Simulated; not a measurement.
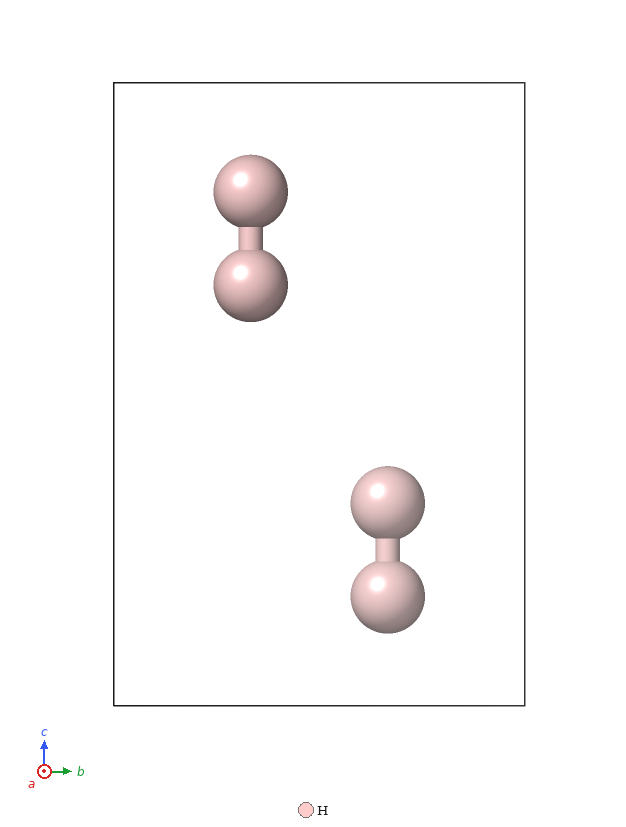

An orthographic ball-and-stick view of the structure, along the a axis. The frame is the conventional unit cell; atoms at its boundary are shown with their periodic copies.

Size of the cell: a = 3.831 Å, b = 3.831 Å, c = 5.027 Å, α = 90.00°, β = 90.00°, γ = 120.00°.

Bond cut-offs: H–H up to 0.85 Å (cut-off distances).

### What is the number of atoms per cell?

4 (hydrogen), counting shared atoms by their share.

### Give the coordination environment of H.

One H at about 0.8 Å.

### What kind of network do the bonds form?

The bonds build separate H2 groups.

Provenance: a structure listed in the Materials Project. It was relaxed at fixed volume with DFT PBE, scalar-relativistic, plane waves, PAW.

The PBE fixed-volume relaxation behind this (4 atoms in its input) took 5.2 s on one thread of Arm Neoverse V1. The host was shared with other jobs. The program was a development build.
